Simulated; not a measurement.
## TiSi₆₃: single-point calculation (part 3 of 3)

TiSi₆₃ (defect cell, 64 atoms in the cell); DFT PBE, scalar-relativistic, plane waves, PAW, spin-polarised; cutoff 420 eV, 1×1×1 k-mesh, Gaussian smearing of 0.05 eV, collinear spins. The structure derives from a Materials Project entry.

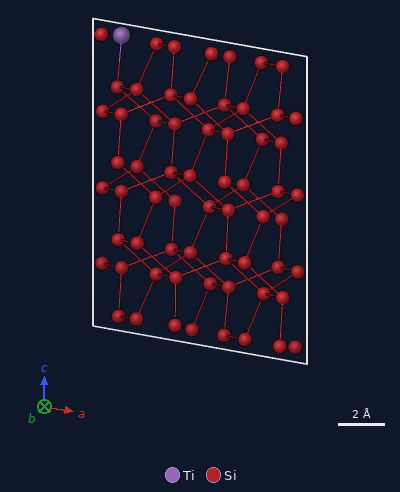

The input geometry (ball-and-stick view of the cell of the calculation, along the b axis). An atom can appear more than once, as a periodic image.

### Log, continued
```
  k-point 0 ↓: bands = ["-51.1042", "-27.4692", "-27.3724", "-27.3469", "-6.1408", "-5.4931", "-5.4478", "-5.1324", "-4.9158", "-4.8954", "-4.8863", "-4.8131", "-4.7992", "-4.7007", "-4.2703", "-4.2598", "-4.2246", "-4.2212", "-4.1914", "-4.1721", "-4.1199", "-4.1132", "-3.7275", "-3.2586", "-3.2493", "-3.2423", "-3.2210", "-3.2155", "-2.8783", "-2.3988", "-2.3607", "-2.3527", "-2.2253", "-2.0078", "-1.9748", "-1.9504", "-1.9356", "-1.9284", "-1.9160", "-1.7175",
      "-1.7062", "-1.6421", "-1.6061", "-1.1883", "-0.8581", "-0.8245", "-0.8180", "-0.6791", "-0.5648", "-0.4021", "-0.3258", "-0.2342", "-0.1852", "0.1403", "0.3491", "0.4828", "0.6235", "0.7502", "0.8262", "1.0251", "1.0987", "1.1074", "1.1273", "1.1881", "1.2480", "1.4327", "1.5334", "1.5428", "1.6229", "1.6625", "1.6959", "1.8042", "1.9005", "1.9499", "1.9837", "1.9892", "2.0539", "2.1517", "2.1682", "2.3190",
      "2.3965", "2.4291", "2.4800", "2.5146", "2.5800", "2.7440", "2.9893", "3.0027", "3.0089", "3.0328", "3.0899", "3.1026", "3.1610", "3.2127", "3.2819", "3.3594", "3.3808", "3.3992", "3.4818", "3.5124", "3.5454", "3.5772", "3.5890", "3.6264", "3.6840", "3.7085", "3.7594", "3.7907", "3.8424", "3.8945", "4.0038", "4.1069", "4.2487", "4.2553", "4.2814", "4.3115", "4.3238", "4.3715", "4.4025", "4.4158",
      "4.4951", "4.5608", "4.6670", "4.7745", "4.7995", "4.9876", "5.1040", "5.1222", "5.1890", "5.3021", "5.3239", "5.4042", "6.3661", "6.4162", "6.6159", "6.6804", "6.7234", "6.7801", "6.8429", "6.9580", "7.0230", "7.0820", "7.1757", "7.2139", "7.2411", "7.3135", "7.4023", "7.4219", "7.4787", "7.5092", "7.5425", "7.6158", "7.7495", "7.7967", "7.8853", "7.9394", "7.9766", "8.0237", "8.1540", "8.1935",
      "8.2919", "8.3117", "8.3482", "8.3865", "8.4020", "8.4176", "8.5080", "8.5257", "8.5463", "8.6090", "8.6946", "8.7701", "8.8117", "8.8404", "8.8651", "8.9072", "8.9557", "8.9729", "9.0808", "9.1101", "9.1725", "9.1880", "9.2574", "9.3067", "9.3680", "9.4072", "9.4545", "9.5156", "9.5307", "9.5418", "9.5622", "9.5706", "9.6110", "9.6484", "9.6744", "9.7243", "9.7676"]
--- Löwdin populations: 64 sites ---
  site symbol       q [e]    m [muB]
     0     Ti     11.2087     0.0000
     1     Si      3.9419    -0.0000
     2     Si      3.9566    -0.0000
     3     Si      3.9606    -0.0000
     4     Si      3.9485    -0.0000
     5     Si      3.9621    -0.0000
     6     Si      3.9601    -0.0000
     7     Si      3.9559    -0.0000
     8     Si      3.9508     0.0000
     9     Si      3.9579    -0.0000
    10     Si      3.9548    -0.0000
    11     Si      3.9323    -0.0000
    12     Si      3.9384     0.0000
    13     Si      3.9543     0.0000
    14     Si      3.9533    -0.0000
    15     Si      3.9544    -0.0000
    16     Si      3.9484    -0.0000
    17     Si      3.9511     0.0000
    18     Si      3.9546    -0.0000
    19     Si      3.9580    -0.0000
    20     Si      4.2056    -0.0000
    21     Si      3.9555     0.0000
    22     Si      3.9557    -0.0000
    23     Si      3.9653     0.0000
    24     Si      3.9541    -0.0000
    25     Si      3.9556     0.0000
    26     Si      3.9592    -0.0000
    27     Si      4.1954    -0.0000
    28     Si      3.9595    -0.0000
    29     Si      3.9623    -0.0000
    30     Si      3.9522    -0.0000
    31     Si      3.9707     0.0000
    32     Si      4.1907    -0.0000
    33     Si      3.9435     0.0000
    34     Si      3.9610     0.0000
    35     Si      3.9536     0.0000
    36     Si      3.9651    -0.0000
    37     Si      3.9624     0.0000
    38     Si      3.9551     0.0000
    39     Si      3.9654    -0.0000
    40     Si      3.9619     0.0000
    41     Si      3.9579    -0.0000
    42     Si      3.9437     0.0000
    43     Si      3.9562    -0.0000
    44     Si      3.9592    -0.0000
    45     Si      3.9565    -0.0000
    46     Si      3.9566    -0.0000
    47     Si      3.9381     0.0000
    48     Si      3.9464     0.0000
    49     Si      3.9596     0.0000
    50     Si      3.9582    -0.0000
    51     Si      3.9561     0.0000
    52     Si      3.9661    -0.0000
    53     Si      3.9590    -0.0000
    54     Si      4.1897    -0.0000
    55     Si      3.9655    -0.0000
    56     Si      3.9581    -0.0000
    57     Si      3.9460     0.0000
    58     Si      3.9564    -0.0000
    59     Si      3.9610    -0.0000
    60     Si      3.9572    -0.0000
    61     Si      3.9599     0.0000
    62     Si      3.9545    -0.0000
    63     Si      3.9436     0.0000
  spilling = 0.010005 (of n_electrons = 264.000000)
--- Bader charges: 64 sites ---
  site symbol  charge [e]  shift [e]    m [muB]
     0     Ti      1.1998     0.0026     0.0000
     1     Si      0.0107     0.0001     0.0000
     2     Si      0.0016     0.0002     0.0000
     3     Si     -0.0068     0.0001     0.0000
     4     Si      0.0074     0.0004     0.0000
     5     Si     -0.0062     0.0002     0.0000
     6     Si     -0.0048     0.0001     0.0000
     7     Si      0.0050     0.0007     0.0000
     8     Si     -0.0400     0.0063     0.0000
     9     Si     -0.0075     0.0007     0.0000
    10     Si      0.0039     0.0005     0.0000
    11     Si      0.0450     0.0023     0.0000
    12     Si      0.0027     0.0015     0.0000
    13     Si     -0.0031     0.0005     0.0000
    14     Si     -0.0086     0.0015     0.0000
    15     Si     -0.0080     0.0011     0.0000
    16     Si      0.0144     0.0009     0.0000
    17     Si      0.0064     0.0001     0.0000
    18     Si     -0.0002     0.0003     0.0000
    19     Si     -0.0073     0.0005     0.0000
    20     Si     -0.2857     0.0093     0.0000
    21     Si     -0.0018     0.0003     0.0000
    22     Si     -0.0048     0.0008     0.0000
    23     Si     -0.0239     0.0017     0.0000
    24     Si     -0.0094     0.0015     0.0000
    25     Si     -0.0017     0.0003     0.0000
    26     Si     -0.0075     0.0005     0.0000
    27     Si     -0.2953     0.0047     0.0000
    28     Si     -0.0091     0.0007     0.0000
    29     Si     -0.0158     0.0014     0.0000
    30     Si     -0.0122     0.0016     0.0000
    31     Si     -0.0459     0.0028     0.0000
    32     Si     -0.3213     0.0031     0.0000
    33     Si     -0.0047     0.0017     0.0000
    34     Si      0.0021     0.0001     0.0000
    35     Si     -0.0080     0.0025     0.0000
    36     Si     -0.0004     0.0002     0.0000
    37     Si      0.0028     0.0004     0.0000
    38     Si      0.0154     0.0009     0.0000
    39     Si      0.0001     0.0008     0.0000
    40     Si      0.0006     0.0001     0.0000
    41     Si      0.0152     0.0014     0.0000
    42     Si     -0.0110     0.0023     0.0000
    43     Si      0.0148     0.0010     0.0000
    44     Si      0.0037     0.0002     0.0000
    45     Si      0.0178     0.0018     0.0000
    46     Si      0.0075     0.0006     0.0000
    47     Si      0.0159     0.0003     0.0000
    48     Si     -0.0104     0.0019     0.0000
    49     Si      0.0050     0.0004     0.0000
    50     Si      0.0113     0.0008     0.0000
    51     Si     -0.0034     0.0017     0.0000
    52     Si     -0.0047     0.0001     0.0000
    53     Si      0.0134     0.0014     0.0000
    54     Si     -0.3177     0.0032     0.0000
    55     Si     -0.0003     0.0004     0.0000
    56     Si      0.0045     0.0002     0.0000
    57     Si     -0.0070     0.0021     0.0000
    58     Si      0.0170     0.0014     0.0000
    59     Si      0.0067     0.0009     0.0000
    60     Si      0.0048     0.0004     0.0000
    61     Si      0.0061     0.0006     0.0000
    62     Si      0.0169     0.0013     0.0000
    63     Si      0.0160     0.0005     0.0000
  estimated error of the sums over rays = 6.1e-4 e
```

### Summary

```tsv
quantity	value
outcome	converged
electrons treated	264
free energy	−42546.2441 eV
Fermi energy	5.885 eV
gap on the k-point mesh	0.96 eV
net moment of the cell	0.00 μB
integrated absolute moment	0.00 μB
largest force (length of the vector)	0.042 eV/Å
hardware	4 threads of Arm Neoverse V2, 24 GiB of memory available, shared host
wall time	4.6 min (CPU time 18 min)
peak memory	1.9 GiB
```

### Notes

The program warns: starting moments were lost or changed. The mesh needn't hold the band edges, so the true gap of this method can differ. The k-point mesh may be coarse for a cell of this size, so the results may not be converged.
